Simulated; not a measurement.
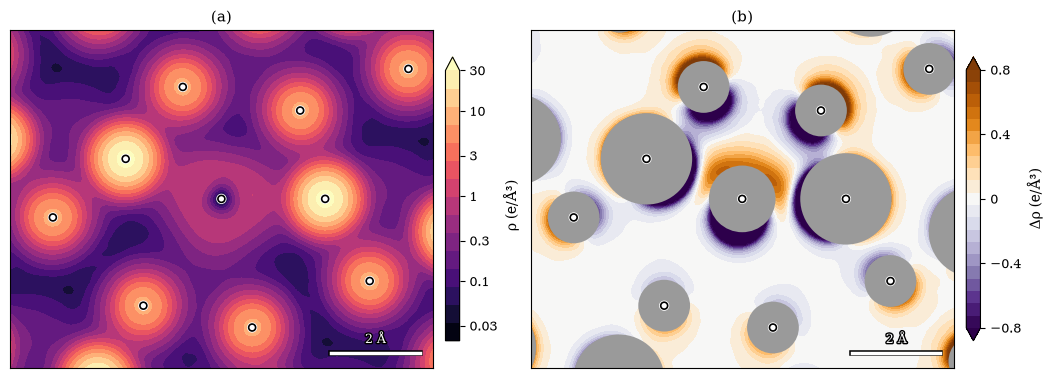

A point defect in HfO2, in a 48-site supercell (relaxed): (a) valence pseudo-density and (b) its difference from the perfect crystal, on a plane through the defect site (centre) and two of its neighbours; periodic copies of the defect may show near the edges. Circles mark nuclei; grey discs cover the cores in (b).

Host space group P2_12_12; k mesh 2×2×2, Gaussian smearing of 0.05 eV; spin-polarised. The host cell comes from a database of computed structures, not from a measurement. Periodic copies of the defect are only 8.7 Å apart, so its states may overlap. The defect started at one place with small seeded moments; other sites and spin states weren't tried.

Theory: DFT PBE, scalar-relativistic, plane waves, PAW.

**Which defect is it: interstitial Li, a hafnium vacancy or P on an oxygen site?**

P on an oxygen site: the site holds an atom whose density differs from that of its host twins. Counted by group (filled d shells left out), the cell holds 1 valence electron fewer than the perfect one, and a moment of 1.0 μB.

Run times: 7.9 min (neutral defect) and 45 s (perfect supercell), on 4 threads of Arm Neoverse N1 (shared host).
